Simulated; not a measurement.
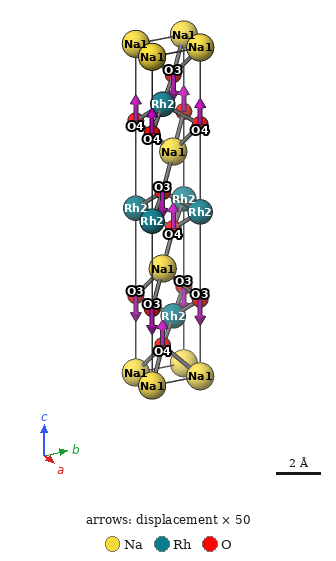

A relaxation of solid NaRhO2 (set up in R-3m). The starting structure is drawn; purple arrows show the displacements (the part carried along by the change of the cell is left out), magnified 50 times.

Style: ball-and-stick. Shown: the conventional cell (3 times the calculation's cell), slightly off an axis. Lengths and directions refer to the drawn axes.

All numbers below come from DFT PBE, scalar-relativistic, plane waves, PAW; settings changed.

The input:
```yaml
crystal:
  lattice:
    - [1.5485505893, 0.8940560996, 5.17583]
    - [-1.5485505893, 0.8940560996, 5.17583]
    - [0.0, -1.7881121992, 5.17583]
  atoms:
    - { symbol: Na, position: [0.0, 0.0, 0.0] }
    - { symbol: Rh, position: [0.5, 0.5, 0.5] }
    - { symbol: O, position: [0.234, 0.234, 0.234] }
    - { symbol: O, position: [0.766, 0.766, 0.766] }
basis:
  ecutwfc: 420
  xc_grid: 4
kpoints:
  mp_grid: { grid: [12, 12, 12] }
hamiltonian:
  xc: pbe
scf:
  occupations: { method: gaussian, width: 0.02 }
  algorithm: direct_min
output:
  forces: true
  eigenvalues: true
  stress: true
relax:
  adjacent_minimum: "off"
  f_tol: 0.005
  max_steps: 80
  cell: { stress_tol: 0.05 }
```

Run as
```bash
dft run input.yaml --threads 1 --pin off --max-ram 2560MiB --backend cpu --events-out ev --progress --plain --runs-dir out
```

> What did the optimiser do to the structure, and how much energy did it gain?

The energy falls by 8.5 meV per atom in 4 accepted moves (6 points after the start). The largest force component goes from 0.0072 to 0.00097 eV/Å. The pressure goes from 5.35 to 0.02 GPa. At 2 points the geometry stayed and the basis and grid were re-selected for the new cell (energy shift of 1.8 meV per atom at most each time). The largest moves relative to the cell, 0.026 Å, are those of O3 and O4. O4 goes along +c. Na and Rh stay in place. Cell: a = b 3.097 → 3.157 Å (+1.9 %), c 15.527 → 15.496 Å (−0.2 %). Volume +3.7 %. Some distances before and after: Na1–Na1 3.097 → 3.157 Å, Na1–O3 2.361 → 2.402 Å, Rh2–O3 2.071 → 2.087 Å. The space group stays R-3m (No. 166). Cost: 2.6 min on 1 thread of Arm Neoverse V2, with other jobs on the host, peak memory 0.77 GiB.
